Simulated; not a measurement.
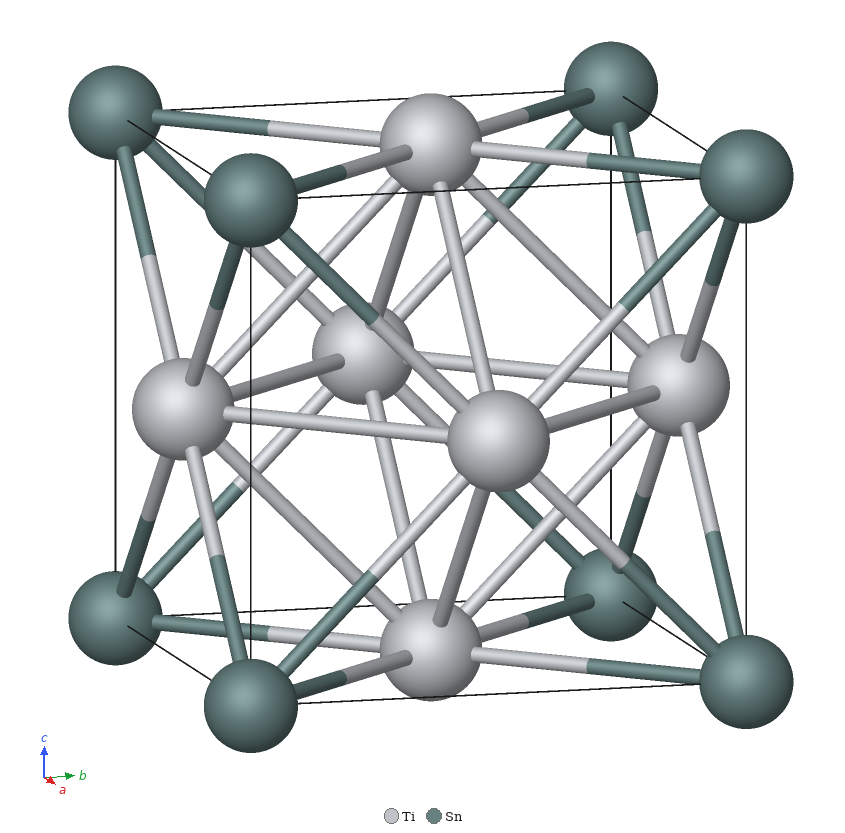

The crystal in a ball-and-stick representation, seen slightly off an axis. The conventional unit cell is drawn as a box. Cell: a = 4.17 Å, b = 4.17 Å, c = 4.17 Å, α = 90.00°, β = 90.00°, γ = 90.00°.

The structure comes from a structure listed in the Materials Project. Earlier steps of the study may have refined or changed the cell and positions. It was run through an electronic-structure code as a DFT input.

What is this?

The formula is Ti$_{3}$Sn. The lattice is primitive cubic and the space group Pm-3m (No. 221). The structure is of the kind named Cu₃Au (L1₂) type. Counting shared atoms by their share gives 3 Ti, 1 Sn, or 4 atoms. Ti bonds to eight Ti and four Sn in a cuboctahedral arrangement (about 2.9 Å to Ti, 2.9 Å to Sn). Each Sn atom is coordinated by twelve Ti in a cuboctahedral arrangement at about 2.9 Å. The bonds build a three-dimensional framework.

Electronic-structure method: DFT r2SCAN, scalar-relativistic, plane waves, PAW. Parameters: plane-wave cutoff 500 eV, k-points on a 10×10×10 grid, Gaussian smearing of 0.1 eV, no spin polarisation.

Is the electronic structure metallic or gapped?

A metal: bands cross the Fermi level.

State the Bader charges by element.

Ti +0.60 e; Sn -1.81 e.

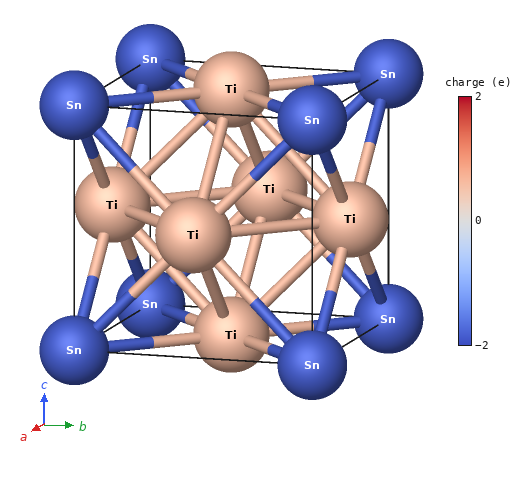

The atoms coloured by those charges. The run's cell of 4 atoms is drawn.

Does the calculation find this structure at rest?

No. All forces vanish to within 0.01 eV/Å. The pressure is -1.1 GPa, so the cell would contract.

The r2SCAN single point behind this (4 atoms in its input) took 62 s of wall time on one thread of Arm Neoverse V1. The command was `dft run input.yaml --threads 1 --pin off --max-ram 2560MiB --backend cpu --events-out ev --progress --plain --runs-dir out`. The host was shared with other jobs. The program was a development build.
